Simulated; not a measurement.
ZnCr₂Se₄

Input file:

```
crystal:
  lattice:
    - [0.0, 5.2708579635, 5.2708579635]
    - [5.2708579635, 0.0, 5.2708579635]
    - [5.2708579635, 5.2708579635, 0.0]
  atoms:
    - { symbol: Zn, position: [0.5, 0.5, 0.5] }
    - { symbol: Zn, position: [0.75, 0.75, 0.75] }
    - { symbol: Cr, position: [0.125, 0.125, 0.125], spin: 3.0 }
    - { symbol: Cr, position: [0.625, 0.125, 0.125], spin: 3.0 }
    - { symbol: Cr, position: [0.125, 0.625, 0.125], spin: 3.0 }
    - { symbol: Cr, position: [0.125, 0.125, 0.625], spin: 3.0 }
    - { symbol: Se, position: [0.3646399851, 0.9060800448, 0.3646399851] }
    - { symbol: Se, position: [0.8853600149, 0.8853600149, 0.3439199552] }
    - { symbol: Se, position: [0.3439199552, 0.8853600149, 0.8853600149] }
    - { symbol: Se, position: [0.8853600149, 0.8853600149, 0.8853600149] }
    - { symbol: Se, position: [0.9060800448, 0.3646399851, 0.3646399851] }
    - { symbol: Se, position: [0.3646399851, 0.3646399851, 0.3646399851] }
    - { symbol: Se, position: [0.3646399851, 0.3646399851, 0.9060800448] }
    - { symbol: Se, position: [0.8853600149, 0.3439199552, 0.8853600149] }
magnetization:
  spin_polarized: true
kpoints:
  mp_grid: { grid: [8, 8, 8] }
scf:
  occupations: { method: fermi_dirac, width: 0.05 }
hamiltonian:
  xc: r2scan
  pseudopotentials: { kind: paw, frozen_core: stored }
output:
  forces: true
  stress: true
  populations: true
  efg: { quadrupole_moments_barn: { Zn: 0.122, Cr: -0.15 } }
  write_density: true
  write_potential: true
  elf: true
  volumetric_format: npy
```

Launched as:

```sh
dft run input.yaml --threads 4 --pin off --max-ram 8192MiB --backend cpu --events-out ev --progress --plain --runs-dir out
```

Below, planes, directions and counts refer to the conventional cell (a = 10.54 Å, b = 10.54 Å, c = 10.54 Å, α = 90.00°, β = 90.00°, γ = 90.00°).

Space group Fd-3m; a structure from a database of computed crystals, not necessarily the ambient phase; spin-polarised.

Theory: DFT, r2SCAN, plane-wave PAW, default files, scalar-relativistic, frozen cores.

In a PAW calculation such maps are meaningful between the atoms, not at the nuclei.

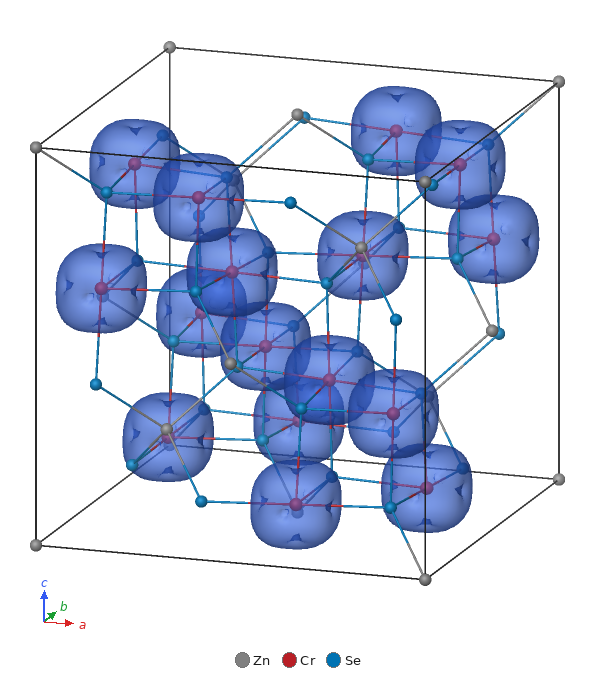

Figure 1. Isosurface of the magnetisation density (up minus down) at +0.06 e/Å³ (blue), seen slightly off an axis. Sticks mark near contacts.

**Which atoms carry the moments, and with what signs?**

The spin density sits on Cr: +2.9 μB (×16) in one cell of 56 atoms, with smaller moments on Se (up to −0.08 μB): parallel moments (a ferromagnetic arrangement) in this solution. The cell of the calculation (14 atoms) carries 12.0 μB of net spin moment.

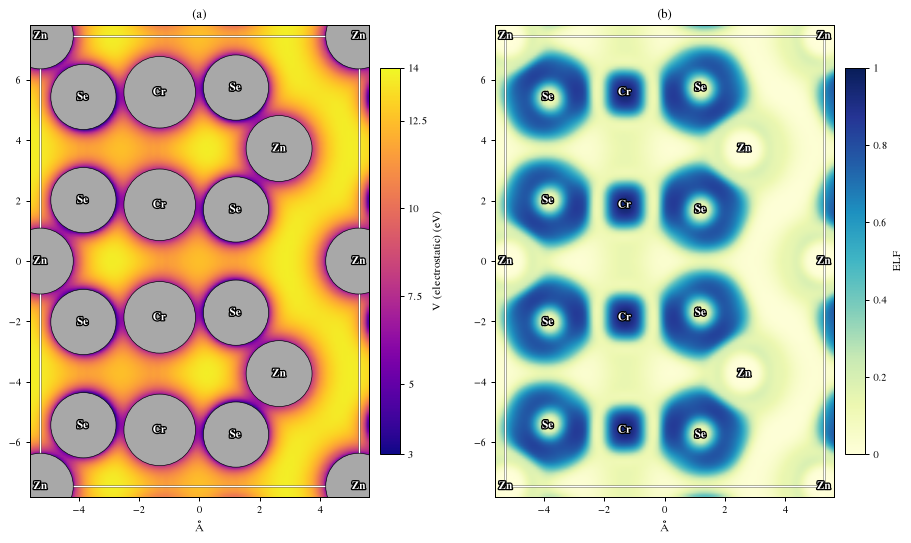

Figure 2. (a) electrostatic potential (local pseudopotential plus Hartree) felt by an electron; (b) electron localisation function on the (011) plane of the conventional cell. Grey discs cover the atomic cores in the potential map.

**What do the fields say about this system?**

- Atoms in the plane: Zn, Cr and Se.
- Zn–Se (2.47 Å): the ELF is about 0.60 at the midpoint.
- Cr–Se (2.53 Å): the ELF is about 0.65 at the midpoint.
- The features right at Cr lie inside the PAW spheres, where the map follows smoothed inner orbitals and isn't to be read closely.
- Outside the cores the potential energy rises away from the atoms and is highest about 2.2 Å from the nearest atoms; its zero is arbitrary.

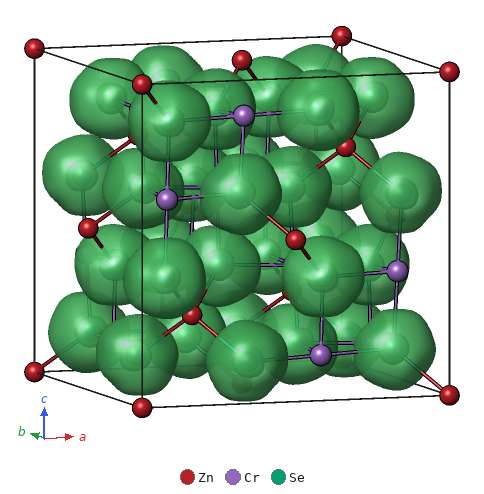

Figure 3. Isosurface of the ELF at 0.6 (green), seen slightly off an axis. Only the valence region is drawn (cores and ρ < 0.01 e/Å³ removed). Sticks mark near contacts.

**Describe the localisation domains.**

At this value the surface marks out 32 regions wrapped around Se (the valence shell of each), counted in one cell of 56 atoms. Any copies at cell faces, edges or corners count once.

The run behind this (14 atoms in its input) needed 1.7 min of wall time on 4 threads of Intel Xeon Platinum 8375C (Ice Lake), with a peak memory of 3.5 GiB. The host was shared with other jobs. The program was a development build.
